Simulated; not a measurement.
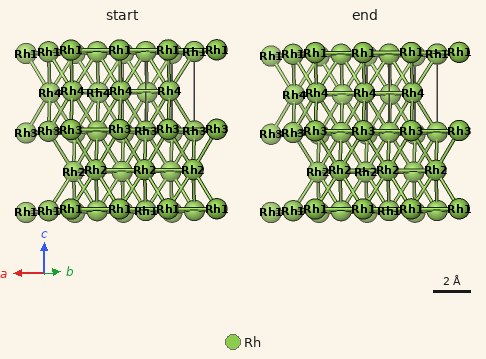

The structure of solid Rh (set up in P6_3/mmc) (coarse preliminary run) before (left) and after (right) a relaxation, at one scale.

A ball-and-stick model of the cell of the calculation, repeated 3 × 2 × 1 with one cell outlined, seen from a free direction.

The calculation used DFT LDA, scalar-relativistic, plane waves, PAW. (plane-wave cutoff 420 eV; k-point mesh 12 × 12 × 2; occupations gaussian; smearing width 0.1 eV; no spin polarisation; cell and atoms relaxed; force threshold 0.05 eV/Å; at most 80 steps)

**Summarise the run.**

No atom moves by more than 0.005 Å relative to the cell. The volume changes by −4.1 %, with a = b 2.692 → 2.657 Å (−1.3 %), c 8.798 → 8.659 Å (−1.6 %). Among the contacts that change: Rh1–Rh2 2.693 → 2.653 Å, Rh1–Rh1 2.692 → 2.657 Å. The space group stays P6_3/mmc (No. 194). Over 2 accepted moves (4 points after the start) the energy falls by 21.4 meV per atom. All forces vanish by symmetry, so only the cell relaxes. The pressure goes from −11.75 to 0.09 GPa. The line search rejected the trial step at point 1 of the run, counted from 0. The SCF was repeated once at an unchanged geometry on a basis and grid sized afresh for the cell, which shifted the energy by 0.3 meV per atom at most.

The LDA cell relaxation behind this (4 atoms in its input) took 26 s on one thread of Intel Xeon Platinum 8259CL (Skylake/Cascade Lake), with a peak memory of 0.41 GiB. The command was `dft run input.yaml --threads 1 --pin off --max-ram 3072MiB --backend cpu --events-out ev --progress --plain --runs-dir out`. The host was shared, so the time is rough. The program was a development build.
